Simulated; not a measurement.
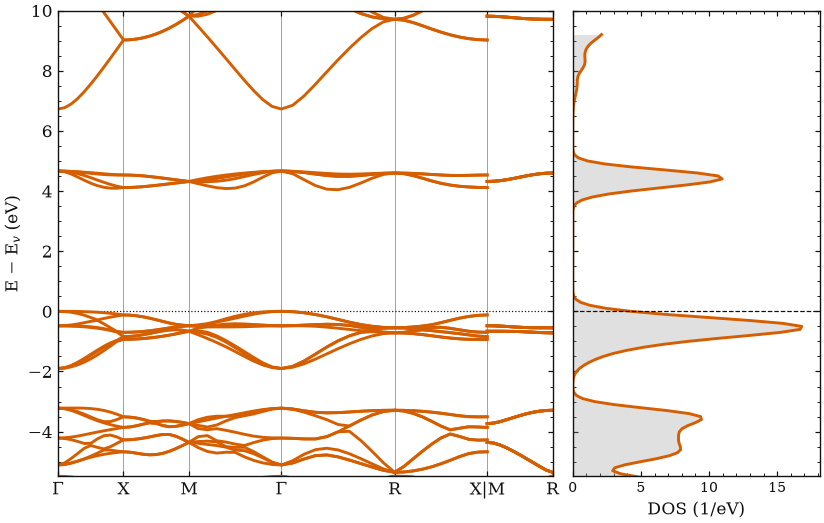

Band structure and density of states. Energies are counted from the top of the valence band. The DOS curve is built from the levels of the k mesh with Gaussians 0.55 eV wide, which also blur the band edges; ripples of that width can come from the mesh.

The input:

```yaml
crystal:
  lattice:
    - [4.82861247, 0.0, 0.0]
    - [0.0, 4.82861247, 0.0]
    - [0.0, 0.0, 4.82861247]
  atoms:
    - { symbol: Mg, position: [0.0, 0.0, 0.0] }
    - { symbol: Mg, position: [0.5, 0.0, 0.5] }
    - { symbol: Mg, position: [0.5, 0.5, 0.0] }
    - { symbol: Mg, position: [0.0, 0.5, 0.5] }
    - { symbol: O, position: [0.58942444, 0.91057556, 0.08942444] }
    - { symbol: O, position: [0.91057556, 0.08942444, 0.58942444] }
    - { symbol: O, position: [0.08942444, 0.58942444, 0.91057556] }
    - { symbol: O, position: [0.41057556, 0.41057556, 0.41057556] }
    - { symbol: O, position: [0.58942444, 0.58942444, 0.58942444] }
    - { symbol: O, position: [0.91057556, 0.41057556, 0.08942444] }
    - { symbol: O, position: [0.08942444, 0.91057556, 0.41057556] }
    - { symbol: O, position: [0.41057556, 0.08942444, 0.91057556] }
hamiltonian:
  xc: revpbe
  pseudopotentials: { kind: paw }
kpoints:
  mp_grid: { grid: [6, 6, 6] }
  band_path:
    path:
      - [[0.0, 0.0, 0.0], [0.0, 0.5, 0.0], [0.5, 0.5, 0.0], [0.0, 0.0, 0.0], [0.5, 0.5, 0.5], [0.0, 0.5, 0.0]]
      - [[0.5, 0.5, 0.0], [0.5, 0.5, 0.5]]
    npoints: 10
scf:
  occupations: { method: fermi_dirac, width: 0.05 }
  n_extra_bands: 30
output:
  forces: true
  stress: true
  eigenvalues: true
  fatbands: false
```

System: MgO₂, space group Pa-3 (No. 205), 12 atoms in the cell.

Method: revPBE, built-in PAW, no spin polarisation, no spin-orbit coupling, 6×6×6 k mesh, 420 eV cutoff, Fermi-Dirac smearing of 0.05 eV.

### Metal, semiconductor or insulator, and what is the gap?

The bands leave a gap. The gap along this path is 4.04 eV and indirect, from the valence-band top at Γ to the conduction-band bottom between Γ and R; the smallest direct gap is 4.16 eV, between Γ and X. At X the lowest conduction band lies only 0.07 eV higher.

### What are the direct gaps at M, R and X?

The direct gaps are 4.80 eV at M, 5.15 eV at R and 4.24 eV at X.

The PAW data sets were made with another functional. LDA, GGA and most meta-GGA functionals understate gaps. The cell is at 9 GPa in this functional. The cell is a database's computed one.

Cost: the revPBE band structure behind this (12 atoms in its input) took 8.4 s (wall time) on 2 threads of Intel Xeon Platinum 8488C (Sapphire Rapids). Launch command: `dft run input.yaml --threads 2 --pin off --max-ram 5120MiB --backend cpu --events-out ev --progress --plain --runs-dir out`. The host was shared with other jobs. The program was a development build.
